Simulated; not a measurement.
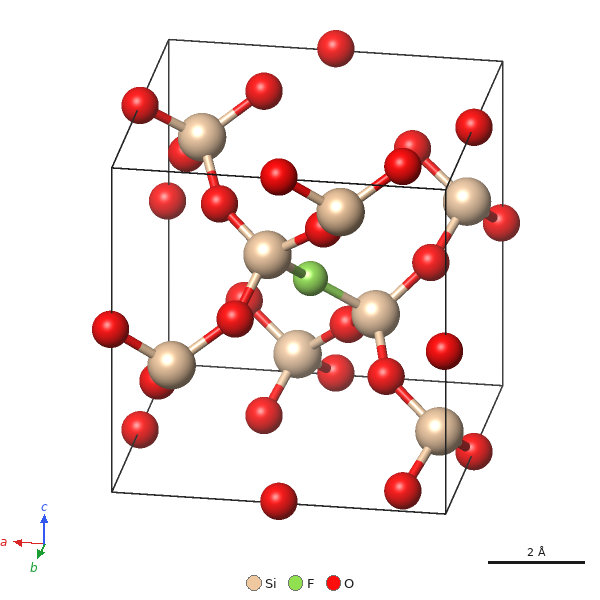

This ball-and-stick model is shown from a general direction. The lines enclose the supercell; boundary atoms appear with their images. The host is SiO₂, in a cell of 24 sites, and the cell carries a charge of +1.

Identify the point defect.

Answer. Fluorine on an oxygen site (a substitutional impurity). It is bonded to two Si in a bent arrangement at about 1.8 Å.

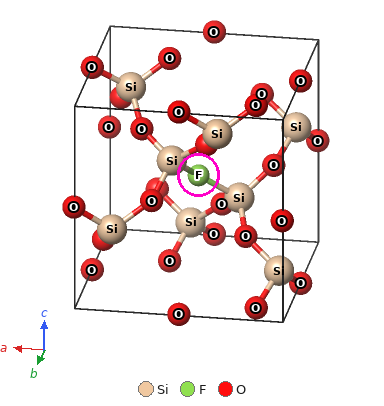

The same cell with a ring at the defect's site.

The atoms were relaxed in the host's cell with DFT PBE, scalar-relativistic, plane waves, PAW.

Cost: the PBE relaxation behind this (24 atoms in its input) took 15 s (wall time) on 8 threads of Arm Neoverse V1, with a peak memory of 0.8 GiB. The machine was shared, and the program was a development build.
